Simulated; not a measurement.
## Run report: Mo, geometry relaxation

Mo (Im-3m, 1 atom in the cell), computed with DFT, PBEsol, plane waves, PAW, no spin polarisation.

The structure derives from an entry of the Crystallography Open Database. Some settings of this run were made unusual or wrong on purpose. Figures and captions count atoms from 1; the log counts them from 0 in places.

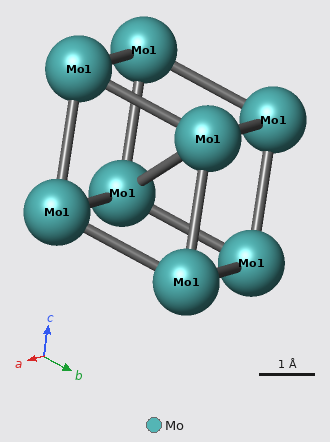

The structure as given in the input (ball-and-stick view of the cell of the calculation, seen slightly off an axis; atoms are numbered from 1 in the order of the input).

## The input
```yaml
crystal:
  lattice:
    - [-1.571, 1.571, 1.571]
    - [1.571, -1.571, 1.571]
    - [1.571, 1.571, -1.571]
  atoms:
    - { symbol: Mo, position: [0.0, 0.0, 0.0] }
basis:
  ecutwfc: 420
kpoints:
  mp_grid: { grid: [18, 18, 18] }
hamiltonian:
  xc: pbesol
scf:
  occupations: { method: fixed }
  max_iter: 60
output:
  forces: true
  eigenvalues: true
  stress: true
relax:
  adjacent_minimum: "off"
  f_tol: 0.005
  max_steps: 80
  cell: { stress_tol: 0.05 }
```

Launched with:
```bash
dft run input.yaml --threads 1 --pin off --max-ram 2560MiB --backend cpu --events-out ev --progress --plain --runs-dir out
```

## What the program printed
```
The last accepted step is kept in [file] (removed where the run ends without a failure and the disk answers)
Engine: dft, x86_64-unknown-linux-gnu
Pseudopotentials: kind: paw
Pseudopotential: Mo, paw, valence charge 14, recommended cutoff 420 eV (normal), Mo.paw
Functional definition: PBEsol
  exchange = pbesol_x
  correlation = pbesol_c
Crystal: 1 atoms, lattice volume = 15.509 Å³
Basis set: ecut = 420 eV, 321 PW (Γ), exchange–correlation on 40×40×40 points (8 copies of the dense FFT grid, shifted against one another)
Bands: 11, of which v1, the nominal top of the filled ones, is band 7 counted from 1 (6 counted from 0)
Symmetry: 48 space group operations
Space group: Im-3m (ITA 229), of the structure as read, at distance tolerance 2.5e-5 Å
k-points: 195 of 5832
Non-local potential: Mo, projectors of the file, l = 0: 3, l = 1: 2, l = 2: 2, l = 3: 1
PAW form: soft (Blöchl's): semilocal exchange-correlation on the pseudo side does not see the compensation charge
PAW frozen core: Mo, regenerated for the run's functional, and the local potential with it (the file was generated under x = pbe(κ = 0.804, μ = 0.2195149727645171), c = pbe(β = 0.06672455060314922))
PAW one-centre angular grid: Mo, 590 points (default); XC on 64 Gauss nodes
Initial density: superposition of atomic densities (neutral atoms: chi_scale 0, normalization atom), corrected by the library's trained network
Initial wavefunctions: pseudopotential atomic-orbital guess
Functional: x = pbesol(κ = 0.804, μ = 0.12345679012345678), c = pbesol(β = 0.046)
SCF iter   1: F=—  HF=-4897.201534 eV  |F-HF|=—  |Δ(HF+E_count)|=         —  Δρ=1.00e-2  dr2=1.33e-2  ethr=1.77e-3  ⟨swp⟩=4.0  Hψ=11396  notcnv=0  defer=364
preconditioner: auto → none  [insulator: Δε(μ)=0.000 eV  Ē_g=10.969 eV  n_scr=0 (ndim 8)  ℏωp=23.1 eV  f_vac=0.000  ε∞_Penn≈5.4]
SCF iter   2: F=—  HF=-4897.196609 eV  |F-HF|=—  |Δ(HF+E_count)|=   4.93e-3  Δρ=3.67e-3  dr2=7.96e-4  ethr=9.51e-5  ⟨swp⟩=2.8  Hψ=4777  notcnv=0  defer=387
SCF iter   3: F=—  HF=-4897.196373 eV  |F-HF|=—  |Δ(HF+E_count)|=   2.36e-4  Δρ=1.26e-3  dr2=9.81e-5  ethr=5.69e-6  ⟨swp⟩=1.4  Hψ=2283  notcnv=0  defer=385
SCF iter   4: F=—  HF=-4897.196343 eV  |F-HF|=—  |Δ(HF+E_count)|=   3.02e-5  Δρ=5.37e-5  dr2=1.09e-7  ethr=7.01e-7  ⟨swp⟩=1.8  Hψ=3137  notcnv=0  defer=30
iter 5 did not close the SCF: its close was put off for the readings that it lacked (scf_convergence_deferred on its scf_iter line)
SCF iter   5: F=-4897.196343 eV  HF=-4897.196343 eV  |F-HF|=8.55e-10  |Δ(HF+E_count)|=   4.55e-8  Δρ=8.52e-6  dr2=3.85e-9  ethr=7.82e-10  ⟨swp⟩=2.5  Hψ=3278  notcnv=0  defer=30
SCF iter   6: F=-4897.196343 eV  HF=-4897.196343 eV  |F-HF|=2.36e-11  |Δ(HF+E_count)|=   6.51e-9  Δρ=9.96e-7  dr2=3.00e-11  ethr=2.75e-11  ⟨swp⟩=3.6  Hψ=9923  notcnv=0
SCF 1 converged in 6 iterations: F = -4897.196343 eV  dr2 = 3.00e-11
  greatest PAW one-centre occupation: 0.999 electrons in one spin orbital (limit 2), on the Mo atom at site 0 (counted from 0), in its partial waves of l = 0
relax step   1: F+E_penalty+E_count = -4897.19634277 eV  Δ(F+E_penalty+E_count) = +0.000e0 eV  max|allowed force component| = 0.000e0 eV/Å  Δτ_max = 0.0000 Å  P = +2.540 GPa  Ω = 15.509 Å³  (6 SCF iters, dr2 threshold 1.00e-7 eV, accepted)
Crystal: 1 atoms, lattice volume = 15.937 Å³
Initial density: handed on by an earlier stage of this run
Initial wavefunctions: those handed on with the density
iter 1 solved again at ethr=1.62e-6 eV; its pass at ethr=3.10e-3 eV (dr2=2.27e-4 eV) is discarded
SCF iter   1: F=—  HF=-4897.192827 eV  |F-HF|=—  |Δ(HF+E_count)|=         —  Δρ=1.87e-3  dr2=2.34e-4  ethr=1.62e-6  ⟨swp⟩=1.8  Hψ=13919  notcnv=0  defer=339
preconditioner: auto → none  [insulator: Δε(μ)=0.000 eV  Ē_g=10.686 eV  n_scr=0 (ndim 8)  ℏωp=22.8 eV  f_vac=0.000  ε∞_Penn≈5.5]
SCF iter   2: F=—  HF=-4897.192855 eV  |F-HF|=—  |Δ(HF+E_count)|=   2.80e-5  Δρ=9.12e-4  dr2=4.65e-5  ethr=1.62e-6  ⟨swp⟩=1.0  Hψ=2145  notcnv=0  defer=228
SCF iter   3: F=—  HF=-4897.192872 eV  |F-HF|=—  |Δ(HF+E_count)|=   1.72e-5  Δρ=1.25e-4  dr2=2.25e-6  ethr=3.32e-7  ⟨swp⟩=2.0  Hψ=2742  notcnv=0  defer=5
SCF iter   4: F=-4897.192872 eV  HF=-4897.192872 eV  |F-HF|=1.29e-8  |Δ(HF+E_count)|=   6.71e-7  Δρ=2.72e-5  dr2=2.49e-8  ethr=7.14e-10  ⟨swp⟩=5.0  Hψ=12219  notcnv=0
SCF 2 converged in 4 iterations: F = -4897.192872 eV  dr2 = 2.49e-8
relax step   2: F+E_penalty+E_count = -4897.19287177 eV  Δ(F+E_penalty+E_count) = +3.471e-3 eV  max|allowed force component| = 0.000e0 eV/Å  Δτ_max = 0.0000 Å  P = -4.902 GPa  Ω = 15.937 Å³  energy of the carried Pulay correction = -7.664e-5 eV  (4 SCF iters, dr2 threshold 1.00e-7 eV, rejected (line search))
Crystal: 1 atoms, lattice volume = 15.653 Å³
iter 1 solved again at ethr=8.48e-7 eV; its pass at ethr=3.10e-3 eV (dr2=1.19e-4 eV) is discarded
SCF iter   1: F=—  HF=-4897.197396 eV  |F-HF|=—  |Δ(HF+E_count)|=         —  Δρ=1.22e-3  dr2=1.01e-4  ethr=8.48e-7  ⟨swp⟩=2.1  Hψ=13839  notcnv=0  defer=363
preconditioner: auto → none  [insulator: Δε(μ)=0.000 eV  Ē_g=10.861 eV  n_scr=0 (ndim 8)  ℏωp=23.0 eV  f_vac=0.000  ε∞_Penn≈5.5]
SCF iter   2: F=—  HF=-4897.197405 eV  |F-HF|=—  |Δ(HF+E_count)|=   9.09e-6  Δρ=6.09e-4  dr2=2.00e-5  ethr=7.19e-7  ⟨swp⟩=1.0  Hψ=2145  notcnv=0  defer=20
SCF iter   3: F=—  HF=-4897.197411 eV  |F-HF|=—  |Δ(HF+E_count)|=   6.23e-6  Δρ=1.17e-4  dr2=2.13e-6  ethr=1.43e-7  ⟨swp⟩=2.0  Hψ=3516  notcnv=0  defer=1
SCF iter   4: F=—  HF=-4897.197410 eV  |F-HF|=—  |Δ(HF+E_count)|=   9.34e-7  Δρ=2.12e-5  dr2=2.63e-8  ethr=1.52e-8  ⟨swp⟩=2.9  Hψ=3457  notcnv=0
SCF iter   5: F=—  HF=-4897.197410 eV  |F-HF|=—  |Δ(HF+E_count)|=   1.65e-7  Δρ=6.69e-6  dr2=6.58e-9  ethr=1.88e-10  ⟨swp⟩=2.0  Hψ=3518  notcnv=0
SCF iter   6: F=—  HF=-4897.197410 eV  |F-HF|=—  |Δ(HF+E_count)|=   2.69e-9  Δρ=1.44e-6  dr2=3.03e-10  ethr=4.70e-11  ⟨swp⟩=3.0  Hψ=3565  notcnv=0
SCF iter   7: F=-4897.197410 eV  HF=-4897.197410 eV  |F-HF|=2.73e-12  |Δ(HF+E_count)|=  1.29e-10  Δρ=1.31e-7  dr2=2.57e-12  ethr=1.00e-12  ⟨swp⟩=4.0  Hψ=9736  notcnv=0
SCF 3 converged in 7 iterations: F = -4897.197410 eV  dr2 = 2.57e-12
relax step   3: F+E_penalty+E_count = -4897.19741019 eV  Δ(F+E_penalty+E_count) = -1.067e-3 eV  max|allowed force component| = 0.000e0 eV/Å  Δτ_max = 0.0000 Å  P = -0.075 GPa  Ω = 15.653 Å³  energy of the carried Pulay correction = -2.592e-5 eV  (7 SCF iters, accepted)
Crystal: 1 atoms, lattice volume = 15.648 Å³
iter 1 solved again at ethr=1.90e-10 eV; its pass at ethr=3.10e-3 eV (dr2=2.66e-8 eV) is discarded
SCF iter   1: F=—  HF=-4897.197412 eV  |F-HF|=—  |Δ(HF+E_count)|=         —  Δρ=1.87e-5  dr2=2.24e-8  ethr=1.90e-10  ⟨swp⟩=2.1  Hψ=13429  notcnv=0
preconditioner: auto → none  [insulator: Δε(μ)=0.000 eV  Ē_g=10.865 eV  n_scr=0 (ndim 8)  ℏωp=23.0 eV  f_vac=0.000  ε∞_Penn≈5.5]
SCF iter   2: F=-4897.197412 eV  HF=-4897.197412 eV  |F-HF|=1.43e-9  |Δ(HF+E_count)|=   1.15e-7  Δρ=9.28e-6  dr2=4.66e-9  ethr=1.01e-10  ⟨swp⟩=3.7  Hψ=9547  notcnv=0
SCF 4 converged in 2 iterations: F = -4897.197412 eV  dr2 = 4.66e-9
relax step   4: F+E_penalty+E_count = -4897.19741196 eV  Δ(F+E_penalty+E_count) = -1.774e-6 eV  max|allowed force component| = 0.000e0 eV/Å  Δτ_max = 0.0000 Å  P = +0.001 GPa  Ω = 15.648 Å³  energy of the carried Pulay correction = -2.515e-5 eV  (2 SCF iters, dr2 threshold 1.42e-8 eV, accepted)
Initial wavefunctions: pseudopotential atomic-orbital guess (no wavefunctions were taken with the density)
iter 1 solved again at ethr=2.10e-8 eV; its pass at ethr=3.10e-3 eV (dr2=2.94e-6 eV) is discarded
SCF iter   1: F=—  HF=-4897.197436 eV  |F-HF|=—  |Δ(HF+E_count)|=         —  Δρ=1.98e-5  dr2=9.28e-9  ethr=2.10e-8  ⟨swp⟩=3.2  Hψ=17403  notcnv=0  defer=380
SCF iter   2: F=—  HF=-4897.197437 eV  |F-HF|=—  |Δ(HF+E_count)|=   6.79e-7  Δρ=9.79e-6  dr2=2.25e-9  ethr=6.63e-11  ⟨swp⟩=2.0  Hψ=2907  notcnv=0  defer=223
SCF iter   3: F=—  HF=-4897.197437 eV  |F-HF|=—  |Δ(HF+E_count)|=   1.80e-9  Δρ=6.40e-7  dr2=6.06e-11  ethr=1.61e-11  ⟨swp⟩=1.0  Hψ=2145  notcnv=0  defer=223
SCF iter   4: F=-4897.197437 eV  HF=-4897.197437 eV  |F-HF|=1.82e-12  |Δ(HF+E_count)|=  2.09e-11  Δρ=8.91e-8  dr2=5.00e-13  ethr=1.00e-12  ⟨swp⟩=7.4  Hψ=11141  notcnv=0
WARN: a fill by count may have filled part of one level: at k-index 157 the highest filled band, 20.001781 eV, and the lowest empty band, 20.001781 eV, stand 0.000e0 eV apart, within the solve's uncertainty, 3.162e-6 eV. If they are one level, whatever splits it, however little, can move the result. A smearing (`scf.occupations.method` with a `width`) well over the split that the run's distortions make, where the deck can take one, can fill the level evenly. On an open shell (a free atom, a radical) an even fill, a smearing's or one that the run's symmetry operations hold, can lie tenths of an eV above a state that splits the level, and an energy difference taken against it is then off by as much. To look for that state on an open shell, re-run with `crystal.symmetry.detect: false`, without `crystal.symmetry.time_reversal: true` (on a non-collinear deck from a starting moment too), where the deck allows it, and compare the energies; that run can end on one of several states, or fail to converge. If the gap is true, a tighter SCF threshold (`scf.convergence.dr2_threshold`, or `saddle.dr2_threshold`, `phonons.dr2_threshold` by `fd` or `hamiltonian.hubbard.lr.dr2_threshold` where that key governs the SCF) lowers that uncertainty; where it stays it is the eigensolver's: a larger `scf.n_extra_bands` or, on support functions, `scf.eigensolver.kind: davidson` lowers it. See `scf.occupations.method`, Limitations, in the input reference
SCF 5 converged in 4 iterations: F = -4897.197437 eV  dr2 = 5.00e-13
relax step   5: F+E_penalty+E_count = -4897.19743658 eV  Δ(F+E_penalty+E_count) = -2.462e-5 eV  max|allowed force component| = 0.000e0 eV/Å  Δτ_max = 0.0000 Å  P = +0.000 GPa  Ω = 15.648 Å³  stress off target by 3.77e-5 GPa  SCF on the basis re-selected at this cell (its energy is not comparable with the rows above)  (4 SCF iters)
```

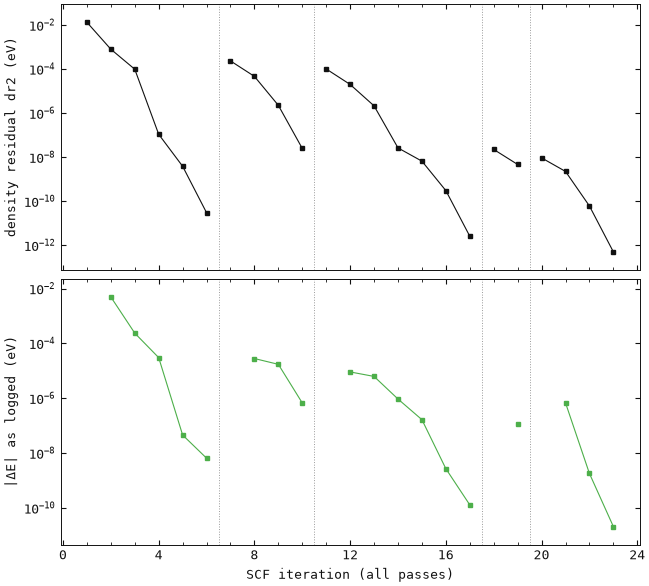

Convergence of the self-consistent field: density residual dr2 and size of the energy change against the SCF iteration. The dotted lines part the SCF passes of the relaxation: geometry steps, rejected trials and re-solves on a re-selected basis. The 5 passes take 2 to 7 iterations each, 23 in all.

```
basis re-selected at this cell: Δ(F+E_penalty+E_count) = -2.462e-5 eV, ΔP = -0.001 GPa vs the last step (what re-selecting the basis moved, of the pressure what is left beyond the Pulay correction that the steps carried, after the strain that the cell walked since its last selection, with what the two solves' SCF thresholds leave and, on support functions, any second-order correction that the steps lacked; it is no measure of the basis error at this ecutwfc). This SCF's stress stands 3.77e-5 GPa from its target on what of the cell is left free (relax.cell.stress_tol is 5.00e-2 GPa) and its largest allowed force component is 0.00e0 eV/Å (relax.f_tol is 5.00e-3 eV/Å): within both
SCF converged after 4 iterations
Free energy (F): -4897.197437 eV
Harris-Foulkes:  -4897.197437 eV  (|F-HF|=1.82e-12)
Internal energy: -4897.197437 eV  (E = F + TS)
E sigma→0 (E₀):  -4897.197437 eV
Fermi energy:    24.888861 eV
--- Per-component energies (eV) ---
  E_band       = -57.055530
  E_kinetic    = 440.615811
  E_local      = -784.542081  (includes V_loc(G=0)·N_el)
  E_nonlocal   = 144.164370
  E_hartree    = 258.022717
  E_xc         = -182.375245
  E_vxc        = -228.425602  (∫ρ·V_xc dr)
  E_paw        = -3143.662998  (= ΣΔE_a)
  E_vpaw       = -144.913486  (= ΣTr[D̂ρ^β])
  E_aug_tail   = 0.000037  (compensation charges beyond the density's cutoff)
  E_ewald      = -1629.629346
  E_core_change = 0.209299  (= ΣΔE_core)
  E_smearing   = -0.000000  (= −TS)
  E_closure    = 0.000000  (closes the sum)
  Σ components = -4897.197437   (vs F -4897.197437, Δ=0.00e0)
--- Forces (eV/Å), atoms counted from 1 ---
  atom   1  Mo    -0.00000000     0.00000000     0.00000000
  max |Σ_I F_I| component: 2.36e-32 eV/Å
--- Stress (GPa, compression-positive) ---
        0.000038      -0.000000       0.000000
       -0.000000       0.000038      -0.000000
        0.000000       0.000000       0.000038
  P = ⅓ Tr σ = 0.0000 GPa (0.000 kbar)
--- Band table (eV; the first three rows and the last of 195) ---
  k-point 0: bands = ["-40.3217", "-13.6003", "-13.6003", "-13.6003", "13.6746", "19.5392", "19.5392", "19.5392", "22.5489", "22.5489", "35.6104"]
  k-point 1: bands = ["-40.3139", "-13.6456", "-13.6142", "-13.6006", "13.8116", "19.4620", "19.5273", "19.6677", "22.4337", "22.5509", "35.7129"]
  k-point 2: bands = ["-40.2914", "-13.7748", "-13.6543", "-13.6016", "14.2028", "19.2474", "19.4740", "20.0478", "22.1799", "22.5622", "35.9589"]
  k-point 194: bands = ["-39.8716", "-14.5655", "-14.5655", "-14.5655", "15.4735", "15.4735", "24.8889", "24.8889", "24.8889", "29.9337", "29.9337"]
--- Relaxed structure (4 steps of the walk, 3 accepted, 1 SCFs on fresh bases) ---
  F+E_penalty+E_count = -4897.19743658 eV   max|allowed force component| = 0.000e0 eV/Å   (the final SCF, on the basis selected at the relaxed cell)
  cell:  # Å, volume = 15.6483 Å³
    - [-1.5756833963980674, 1.5756833963980674, 1.5756833963980674]
    - [1.5756833963980674, -1.5756833963980674, 1.5756833963980674]
    - [1.5756833963980674, 1.5756833963980674, -1.5756833963980674]
  atoms:
    - { symbol: Mo, position: [0.0, 0.0, 0.0] }
```

## Trajectory as extended XYZ (Å, eV, eV/Å), 5 frames, from step=1 to step=5
```
1
Lattice="-1.5710 1.5710 1.5710 1.5710 -1.5710 1.5710 1.5710 1.5710 -1.5710" Properties=species:S:1:pos:R:3:forces:R:3 step=1 energy=-4897.19634 pressure_GPa=2.54
Mo    0.0000    0.0000    0.0000    0.0000   0.0000   0.0000
1
Lattice="-1.5853 1.5853 1.5853 1.5853 -1.5853 1.5853 1.5853 1.5853 -1.5853" Properties=species:S:1:pos:R:3:forces:R:3 step=2 energy=-4897.19287 pressure_GPa=-4.90 accepted=F
Mo    0.0000    0.0000    0.0000    0.0000   0.0000   0.0000
1
Lattice="-1.5758 1.5758 1.5758 1.5758 -1.5758 1.5758 1.5758 1.5758 -1.5758" Properties=species:S:1:pos:R:3:forces:R:3 step=3 energy=-4897.19741 pressure_GPa=-0.08
Mo    0.0000    0.0000    0.0000    0.0000   0.0000   0.0000
1
Lattice="-1.5757 1.5757 1.5757 1.5757 -1.5757 1.5757 1.5757 1.5757 -1.5757" Properties=species:S:1:pos:R:3:forces:R:3 step=4 energy=-4897.19741 pressure_GPa=0.00
Mo    0.0000    0.0000    0.0000    0.0000   0.0000   0.0000
1
Lattice="-1.5757 1.5757 1.5757 1.5757 -1.5757 1.5757 1.5757 1.5757 -1.5757" Properties=species:S:1:pos:R:3:forces:R:3 step=5 energy=-4897.19744 pressure_GPa=0.00
Mo    0.0000    0.0000    0.0000    0.0000   0.0000   0.0000
```

## Outcome

| quantity | value |
| --- | --- |
| outcome | converged |
| space group (tolerance 0.01 Å) | Im-3m (229) |
| electrons treated | 14 |
| free energy | −4897.1974 eV |
| Fermi energy | 24.889 eV |
| gap on the k-point mesh | none (metallic) |
| pressure | 0.00 GPa |
| final volume | 15.65 Å³ |
| largest force (length of the vector) at the end | under 0.001 eV/Å |
| final cell | a = 2.729 Å, b = 2.729 Å, c = 2.729 Å, α = 109.47°, β = 109.47°, γ = 109.47° |
| hardware | 1 thread of Intel Xeon @ 2.50GHz (Skylake/Cascade Lake), 32 GiB of memory available, shared host |
| wall time | 15 s |
| peak memory | 0.37 GiB |

## What went wrong

This input holds a deliberate fault: fixed occupations whatever the gap (`scf.occupations`). Fixed occupations are valid only where a gap stays open. The program still converged; that alone doesn't make its numbers results for the intended system. Notes on the run: filled and empty bands overlap.
